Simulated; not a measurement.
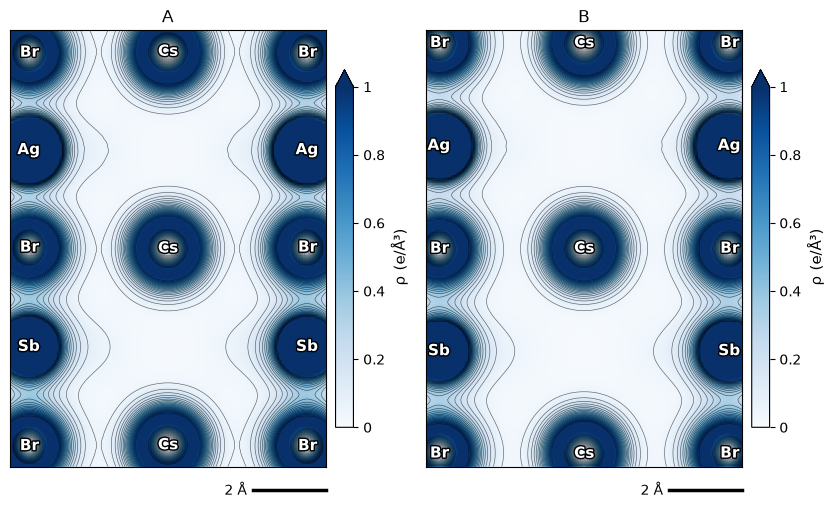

Cs$_{2}$AgSbBr$_{6}$. The valence pseudo-density of two cells that differ in size, on the (11̄0) plane of each (indices in the axes of the calculation cell), at one length scale and on one colour scale; one has 31.3 and the other 35.5 Å³ an atom.

Space group Fm-3m; a structure from a database of computed crystals, not necessarily the ambient phase.

Level of theory: DFT r2SCAN, scalar-relativistic, plane waves, PAW.

The density is the valence pseudo-density of a PAW calculation; it isn't the true density close to the nuclei.

Which panel shows the smaller cell, and what does the compression change?

Panel A is the smaller cell, by 12 % in volume. From the larger cell to the smaller, Cs–Br goes from 3.97 to 3.81 Å, and the density at its midpoint from 0.04 to 0.05 e/Å³; Sb–Br goes from 2.80 to 2.72 Å, and the density at its midpoint from 0.33 to 0.38 e/Å³; Ag–Br goes from 2.82 to 2.67 Å, and the density at its midpoint from 0.24 to 0.32 e/Å³; the pressure goes from 0.0 to 4.6 GPa; the Kohn–Sham gap goes from 1.1 eV to 0.81 eV.

Wall times with 10 atoms in the input: r2SCAN relaxation, 27 s on 2 threads of virtual AMD Turin (Zen 5); r2SCAN single point, 2.2 min on 2 threads of Arm Neoverse V1. The times give a sense of scale, and aren't a controlled comparison. The hosts were shared, and the program was a development build.
